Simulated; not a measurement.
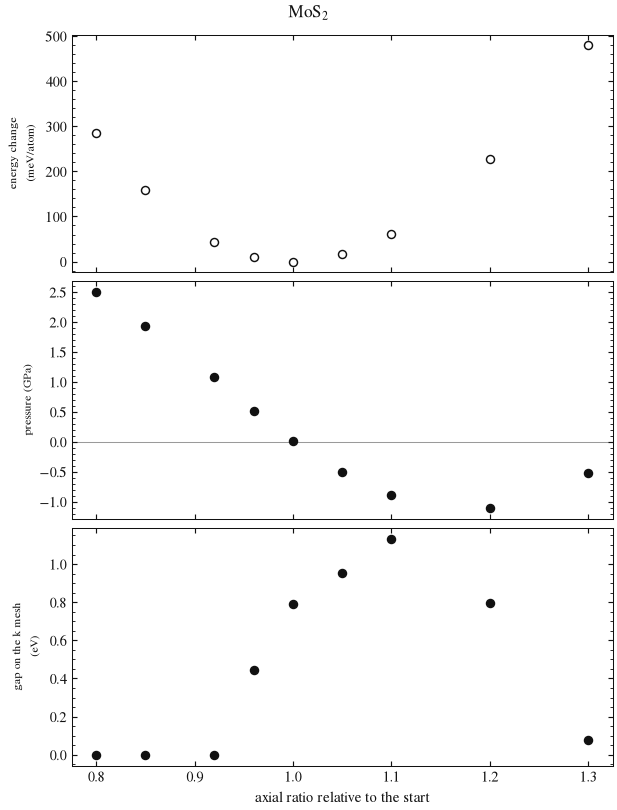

Energy change, pressure and gap on the k mesh against relative axial ratio for MoS₂, space group R3m (No. 160).

The energy change is 285 meV/atom at relative axial ratio 0.80 and 479 meV/atom at 1.30; the lowest computed point is at relative axial ratio 1.00 (0 meV/atom), and no other minimum shows. The pressure goes from 2.502 GPa at relative axial ratio 0.80 to −0.529 GPa at 1.30, not monotonically, with a low of −1.109 GPa at 1.20, and changes sign near 1.00. The gap on the k mesh is zero at relative axial ratio 0.80, 0.85 and 0.92 and open elsewhere, at most 1.134 eV at 1.10.

Calculation: deformation of a crystal at fixed volume, lengths along the axis scaled against those across it, fractional coordinates fixed, by plane-wave density functional theory with PAW datasets, free energies less that of the undisturbed cell, pressure positive in compression; scalar-relativistic. Level: PBE with D3(BJ), no spin polarisation.

- wave cutoff: 420 eV
- k mesh: 12×12×12
- occupations: Gaussian
- smearing width: 0.05 eV
- k shift: (0, 0, 0) (mesh steps)
- start: relaxed
- path: axial
- axis direction: (0, 0, 1) (Cartesian unit vector)

The given structure:
```
CELL_PARAMETERS angstrom
1.57647 0.91018 5.99653
-1.57647 0.91018 5.99653
0.00000 -1.82036 5.99653
ATOMIC_POSITIONS crystal
Mo 0.00002 0.00002 0.00002
S 0.75356 0.75356 0.75356
S 0.57972 0.57972 0.57972
```

Note: gap closes along the scan on a mesh chosen for the insulator; the atomic fractions, and in a volume scan the shape, are frozen while scaling, which makes layered, chain and framework solids too stiff.

Time and hardware: 9 of the runs behind this (PBE+D3(BJ) single point; inputs of 3 atoms) needed 5.8 to 9.9 s of wall time each (median 6.4 s), on one thread of Intel Xeon 6975P-C (Granite Rapids). Launch command: `dft run input.yaml --threads 1 --pin off --max-ram 2560MiB --backend cpu --events-out ev --progress --plain --runs-dir out`. The hosts were shared, so the times are rough. The program was a development build.
